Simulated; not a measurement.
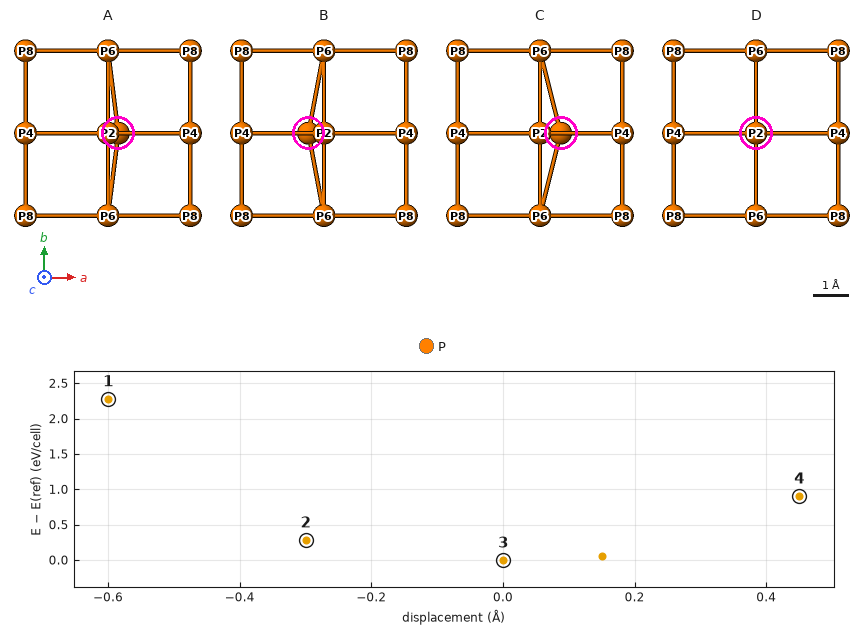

A scan of crystalline P (Pm-3m): a P atom (one in each cell of 8 atoms) is moved towards the nearest copy of atom 3 (P) at 2.390 Å, all else fixed. The frames are shuffled; the numbered points of the plot belong to them. A ball-and-stick model of the cell of the calculation, seen along the c axis. The ringed atoms are those of the scanned coordinate.

Computed with an electronic-structure code, DFT PBEsol+D3(BJ), scalar-relativistic, plane waves, PAW. Set-up: plane-wave cutoff 420 eV; k-point mesh 12 × 12 × 12; occupations gaussian; smearing width 0.15 eV; no spin polarisation. Energies (free energies at the smearing named) are counted from the relaxed crystal.

### Match the frames to the points.

Point 1 is frame C (the displacement −0.60 Å, 2.28 eV/cell); 2 is frame A (the displacement −0.30 Å, 0.29 eV/cell); 3 is frame D (the displacement 0.00 Å, 0.00 eV/cell); 4 is frame B (the displacement 0.45 Å, 0.91 eV/cell). Of the computed points the lowest is at the displacement 0.00 Å, 0.00 eV/cell. At the ends of the scan the energy is 2.28 eV/cell (−0.60 Å) and 0.91 eV/cell (0.45 Å). At the highest point the shortest interatomic distance is 1.79 Å, against 2.39 Å in the reference. The distortion takes the space group from Pm-3m to P4mm.

Time and hardware: 5 of the runs behind this (PBEsol+D3(BJ) single point; inputs of 8 atoms) needed 25 to 49 s of wall time each (median 48 s), on one thread of Intel Xeon Platinum 8488C (Sapphire Rapids). Launch command: `dft run input.yaml --threads 1 --pin off --max-ram 2560MiB --backend cpu --events-out ev --progress --plain --runs-dir out`. The hosts were shared, and the program was a development build.
